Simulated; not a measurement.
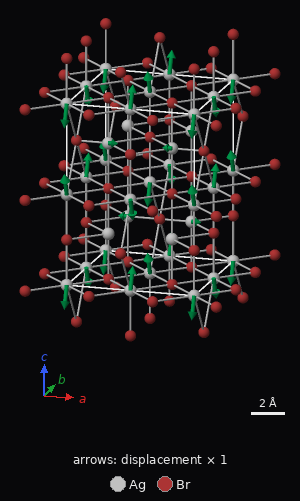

A relaxation of a defect cell of composition Ag₈Br₇ (started half-way along a vacancy jump, in the symmetry of that start). The starting structure is drawn; green arrows show the displacements, at their true length.

Style: ball-and-stick. Shown: the conventional cell (2 times the calculation's cell) (origin shifted), slightly off an axis. Lengths and directions refer to the drawn axes.

Level of theory: DFT PBE, scalar-relativistic, plane waves, PAW.

The input:
```yaml
crystal:
  lattice:
    - [0.0, 5.8419510504, -5.8419510504]
    - [5.8419510504, 5.8419510504, 0.0]
    - [5.8419510504, 0.0, -5.8419510504]
  atoms:
    - { symbol: Ag, position: [0.25, 0.75, 0.25] }
    - { symbol: Ag, position: [0.25, 0.25, 0.25] }
    - { symbol: Ag, position: [0.75, 0.75, 0.25] }
    - { symbol: Ag, position: [0.75, 0.25, 0.25] }
    - { symbol: Ag, position: [0.25, 0.75, 0.75] }
    - { symbol: Ag, position: [0.25, 0.25, 0.75] }
    - { symbol: Ag, position: [0.75, 0.75, 0.75] }
    - { symbol: Ag, position: [0.75, 0.25, 0.75] }
    - { symbol: Br, position: [0.5, -0.25, 0.0] }
    - { symbol: Br, position: [1.0, 0.5, 0.0] }
    - { symbol: Br, position: [1.0, 0.0, 0.0] }
    - { symbol: Br, position: [0.5, 0.5, 0.5] }
    - { symbol: Br, position: [0.5, 0.0, 0.5] }
    - { symbol: Br, position: [1.0, 0.5, 0.5] }
    - { symbol: Br, position: [1.0, 0.0, 0.5] }
basis:
  ecutwfc: 420
kpoints:
  mp_grid: { grid: [4, 4, 4] }
hamiltonian:
  xc: pbe
scf:
  occupations: { method: gaussian, width: 0.05 }
output:
  forces: true
  stress: true
  eigenvalues: true
  write_density: true
  write_potential: true
  elf: true
  volumetric_format: npy
relax:
  adjacent_minimum: "off"
  f_tol: 0.02
  max_steps: 60
  escape_saddle: false
```

Run as
```bash
dft run input.yaml --threads 4 --pin off --max-ram 9216MiB --backend cpu --events-out ev --progress --plain --runs-dir out
```

What happened in the run?

Over 17 accepted moves (19 points after the start) the energy falls by 4.216 eV per cell of the calculation. The largest force component goes from 6 to 0.0051 eV/Å. The line search rejected the trial step at point 5 of the run, counted from 0. 1 step only repeated the SCF at the same geometry. The forces were under the threshold at step 8 (counted from 0), but the run went on from there. The largest moves, 1.55 Å, are those of Ag3, Ag4, Ag5 and Ag6. Ag4 goes along [0 −1 2]. By element the largest moves are Ag 1.55 Å, Br 0.23 Å. The cell stays as it was. Among the contacts that change: Ag3–Br14 2.921 → 4.444 Å, Ag1–Ag7 4.131 → 2.847 Å, Ag3–Br10 2.921 → 3.742 Å, Ag1–Br9 2.065 → 2.707 Å. Near contacts open: Ag3–Br14 (2.92 → 4.44 Å), Ag4–Br15 (2.92 → 4.44 Å), Ag5–Br15 (2.92 → 4.44 Å), Ag6–Br14 (2.92 → 4.44 Å). Bond angles that change, for instance: Ag5–Br12–Ag8 90.0° → 62.6°, Ag1–Br15–Ag7 90.0° → 63.7°, Br14–Ag1–Br15 90.0° → 116.3°.

Limits of the set-up: the cell has an odd number of electrons but was run without spin polarisation; the periodic images lie only 8.3 Å apart, so the values are limited by the cell's size.

Run time: the PBE relaxation behind this (15 atoms in its input) took 6.4 min on 4 threads of Arm Neoverse V1, with a peak memory of 1.6 GiB. The host was shared with other jobs. The program was a development build.
